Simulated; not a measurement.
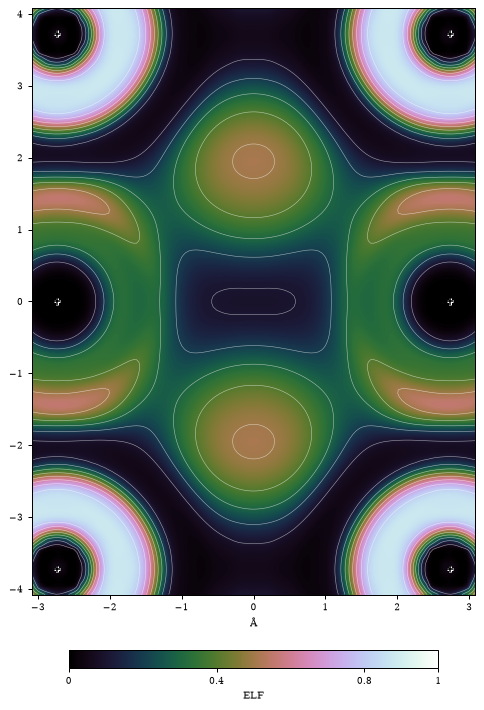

The ELF on a plane through atoms (crosses mark nuclei in the plane).

The calculation used an electronic-structure code, DFT r2SCAN, scalar-relativistic, plane waves, PAW.

Candidates:
A. CuPt$_{7}$, a = 7.81 Å, b = 7.81 Å, c = 7.81 Å, α = 90.00°, β = 90.00°, γ = 90.00°. Space group Fm-3m; started from the database_225 prototype, which need not be the ambient phase; computed without spin polarisation.
B. BaSn$_{5}$, a = 5.47 Å, b = 5.47 Å, c = 7.46 Å, α = 90.00°, β = 90.00°, γ = 120.00°. Space group P6/mmm; a structure from a database of computed crystals, not necessarily the ambient phase; changed on purpose from its base cell (volume × 1.06, shape and atoms relaxed).
C. Y$_{5}$Ge$_{3}$, a = 8.50 Å, b = 8.50 Å, c = 6.44 Å, α = 90.00°, β = 90.00°, γ = 120.00°. Space group P6₃/mcm; a structure from a database of computed crystals, not necessarily the ambient phase; started from the database_193 prototype, which need not be the ambient phase.

Which candidate gave the map?

Answer. Candidate B: BaSn$_{5}$ on the (010) plane of the conventional cell, which holds Ba and Sn. Ba–Sn (3.73 Å): the ELF peaks at about 0.55 in the valence shell of Sn, 1.4 Å from its nucleus, and drops to about 0.05 between the two atoms; no shared electron pair shows on this line.

Wall time of the runs: r2SCAN cell relaxation (2 runs, 8 to 16 atoms), 2.3 to 2.4 min each on 1 to 4 threads of Intel Xeon Platinum 8375C (Ice Lake); r2SCAN fixed-volume relaxation (6 atoms), 4.9 min on one thread of Arm Neoverse V1. This isn't a like-for-like benchmark. The hosts were shared, so the times are rough. The program was a development build.
